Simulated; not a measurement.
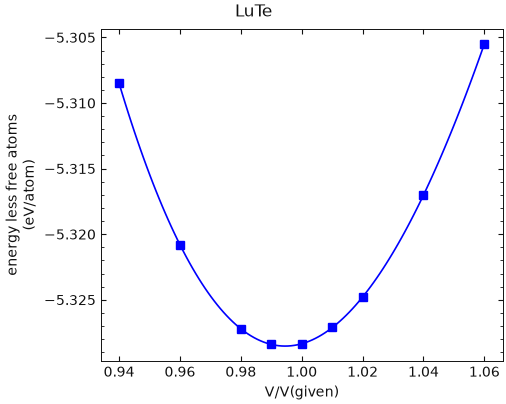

The picture above shows the energy less free atoms against V/V(given) for LuTe, space group Fm-3m (No. 225).

Starting cell:
```
Lu Te
1.0
     0.00000    2.98050    2.98050
     2.98050    0.00000    2.98050
     2.98050    2.98050    0.00000
Lu Te
1 1
Direct
  0.00000 0.00000 0.00000
  0.50000 0.50000 0.50000
```

Calculation: periodic Kohn-Sham DFT of a crystal at fixed atoms, scaled to the stated factor times the given cell, energy less spherical unpolarised free atoms. Level: PBEsol.

```csv
setting,value
method,all-electron LAPW
relativity,scalar
k mesh,12×12×12
occupations,Fermi–Dirac
smearing width,0.03 eV
basis error target,1 (meV/atom)
nucleus,Gaussian
```

V(given) is 26.48 Å³/atom.

### Give the fitted equation-of-state parameters.

A third-order Birch–Murnaghan fit gives V0 = 26.33 Å³/atom, B0 = 72.9 GPa and B′ = 4.6.

Limits of the calculation: no spin-orbit coupling on heavy atoms.

Time and hardware: 9 timed runs behind this (inputs of 2 atoms) took 28 to 36 s of wall time each (median 29 s), on one thread of Arm Neoverse V2. The hosts were shared, so the times are rough. The program was a development build.
